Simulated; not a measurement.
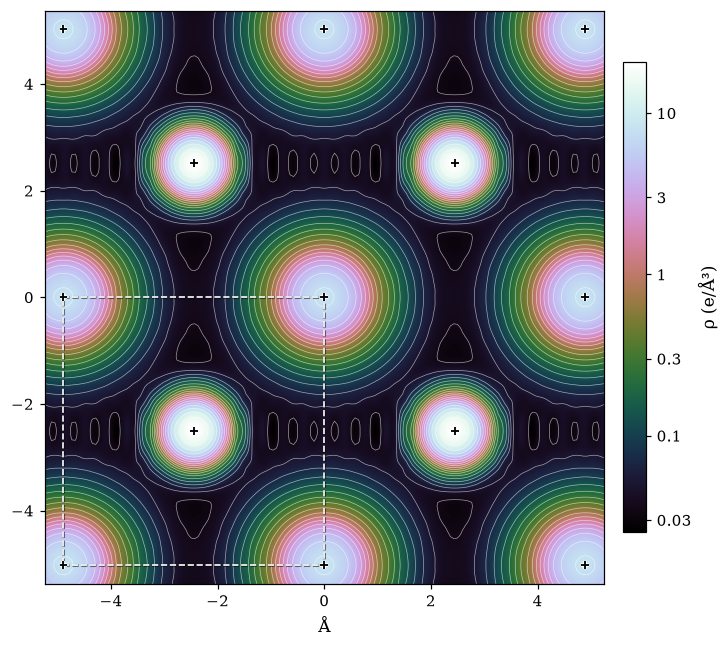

The valence charge density (pseudo) on a plane through atoms (crosses mark nuclei in the plane).

Computed with DFT PBE, spin-orbit coupling, plane waves, PAW.

Candidates:
A. LaPb3, a = 4.98 Å, b = 4.98 Å, c = 4.98 Å, α = 90.00°, β = 90.00°, γ = 90.00°. Space group Pm-3m; started from the AuCu3 prototype.
B. NaBi, a = 3.55 Å, b = 3.55 Å, c = 4.89 Å, α = 90.00°, β = 90.00°, γ = 90.00°. Space group P4/mmm; a cell that goes back to a database of computed crystals (as listed there, or changed since), not necessarily the ambient phase; started from the NaBi prototype, which need not be the ambient phase; changed on purpose from its base cell (volume × 1.040).

### Which system is this?

Candidate B: NaBi on the (110) plane of the conventional cell, which holds Bi and Na. Na–Bi (3.51 Å): ρ is about 0.09 e/Å³ halfway, with its minimum of 0.05 e/Å³ about 1.3 Å from Na.

Run times: of two timed runs behind this (inputs of 2 to 4 atoms), the shorter needed 22 s of wall time and the longer 2.5 min, on 4 threads of Arm Neoverse V2. Of these: PBE fixed-volume relaxation with spin-orbit coupling, 22 s. The hosts were shared, and the program was a development build.
